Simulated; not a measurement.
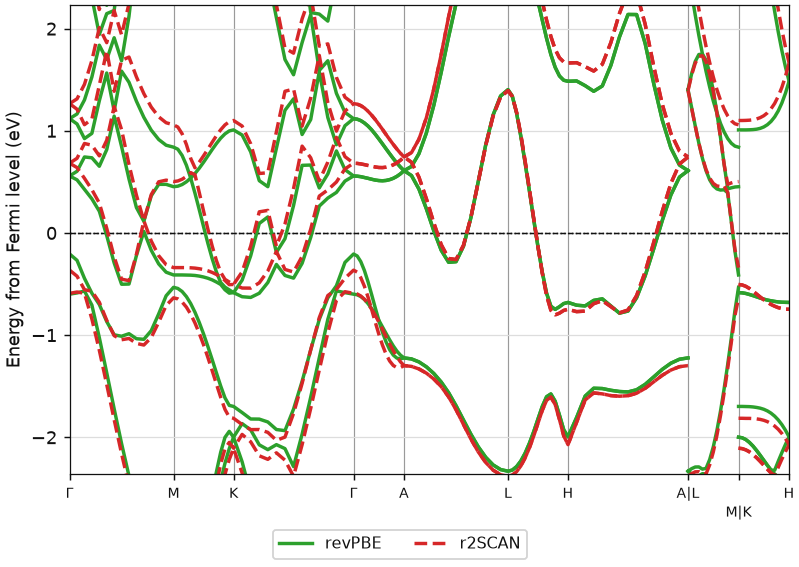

Band structures of hcp Ta, space group P6_3/mmc, 2 atoms in the cell (a = 2.900 Å, c = 5.166 Å (hexagonal axes)), by two methods on the same cell. Each is counted from its own Fermi level.

How do the methods compare?

Both give a metal. Levels within 1 eV of the Fermi level differ by 0.08 eV on average and by 0.22 eV at most (between L and M). Filled levels 1 to 5 eV under it lie 0.09 eV deeper on average in r2SCAN than in revPBE.

Settings. revPBE: built-in PAW, no spin polarisation, no spin-orbit coupling, 6×6×3 k mesh, 420 eV cutoff, Fermi-Dirac smearing of 0.05 eV. r2SCAN: built-in PAW, no spin polarisation, no spin-orbit coupling, 6×6×3 k mesh, 500 eV cutoff, Fermi-Dirac smearing of 0.05 eV.

The cell is at 1 GPa in revPBE and −4 GPa in r2SCAN. The k mesh is coarse, so the values aren't converged. Spin-orbit coupling is left out, which matters for Ta. The PAW data sets were made with another functional. This isn't the form of Ta at room conditions, which is bcc.

Wall-clock times with 2 atoms in the input: revPBE band structure, 2.5 s; r2SCAN band structure, 2.5 s. They ran on 2 threads of Arm Neoverse V1. This isn't a like-for-like benchmark. The hosts were shared, and the program was a development build.
